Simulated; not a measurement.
System: Tl, space group Fm-3m (No. 225).

The given structure:
```
CELL_PARAMETERS angstrom
0.00000 2.16500 2.16500
2.16500 0.00000 2.16500
2.16500 2.16500 0.00000
ATOMIC_POSITIONS crystal
Tl 0.00000 0.00000 0.00000
```

Calculation: periodic Kohn-Sham DFT of a crystal at fixed atoms, scaled to the stated factor times the given cell; pressure positive in compression. Level: PBE, no spin-orbit coupling.

method frozen-core PAW; relativity scalar; k mesh 14×14×14; occupations Fermi–Dirac; smearing width 0.05 eV; wave cutoff 420 eV; PAW set soft_2.

V(given) is 20.30 Å³/atom.

Describe the result: the pressure against V/V(given). The V/V(given) takes the values 0.941, 0.980, 1.000, 1.020, 1.060.

The pressure falls from 50.8 GPa at V/V(given) 0.941 to 27.6 GPa at 1.060.

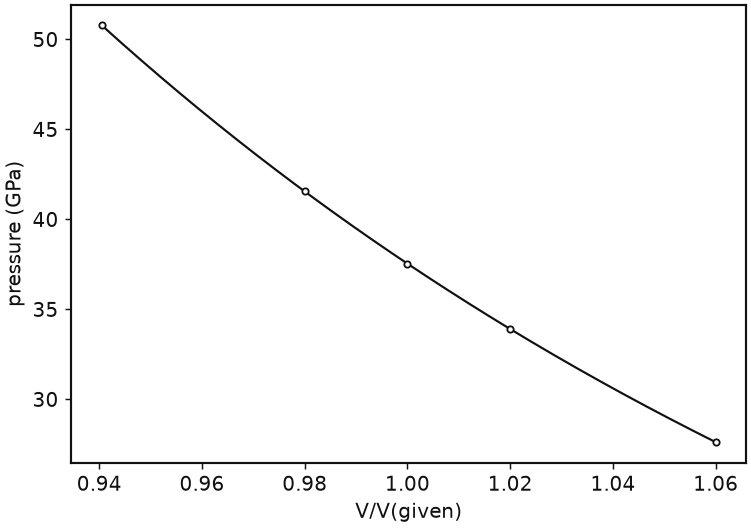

Keep in mind: no spin-orbit coupling on heavy atoms; the volumes run don't bracket the minimum of the energy, so any equilibrium value is extrapolated.

Run times: 5 timed runs behind this took 3 to 8 s of wall time each (median 3.2 s), on one thread (processor not recorded). The program was a development build.
